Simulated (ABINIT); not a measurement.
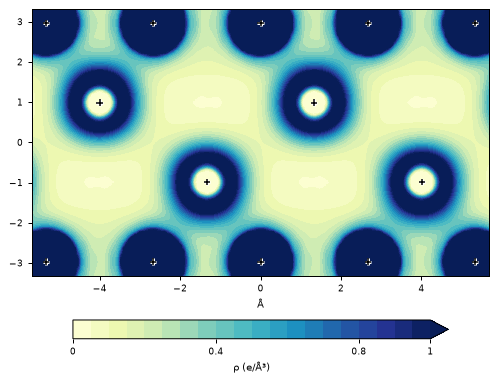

The valence pseudo-density on a plane through atoms (crosses mark nuclei in the plane).

Theory: Kohn-Sham DFT of a periodic cell, PBEsol, JTH PAW PBE v2.0 in ABINIT 10.8.3.

Candidates:
A. NiS, a = 3.42 Å, b = 3.43 Å, c = 5.34 Å, α = 90.00°, β = 90.00°, γ = 120.00°. Space group P6₃/mmc; computed pressure about −8 GPa in this cell; spin-polarised.
B. MnS, a = 3.95 Å, b = 3.95 Å, c = 6.34 Å, α = 90.00°, β = 90.00°, γ = 120.00°. Space group P6₃mc; a cell that goes back to a database of computed crystals (as listed there, or changed since), not necessarily the ambient phase; spin-polarised.
C. Co, a = 2.47 Å, b = 2.47 Å, c = 8.09 Å, α = 90.00°, β = 90.00°, γ = 120.00°. Space group P6₃/mmc; a cell that goes back to a database of computed crystals (as listed there, or changed since), not necessarily the ambient phase; computed pressure about −5 GPa in this cell; spin-polarised.

> Which candidate gave the map?

Candidate A: NiS on the (110) plane of the conventional cell, which holds Ni and S. Ni–S (2.39 Å): the density is about 0.46 e/Å³ at the midpoint.

Wall time of the runs with 4 atoms in the input: PBEsol band structure, 2.9 min; PBEsol single point (2 runs), 77 s to 5.2 min each. They ran on 4 MPI ranks of various Arm Neoverse and Intel Xeon processors. The times give a sense of scale, and aren't a controlled comparison. The hosts were shared, so the times are rough.
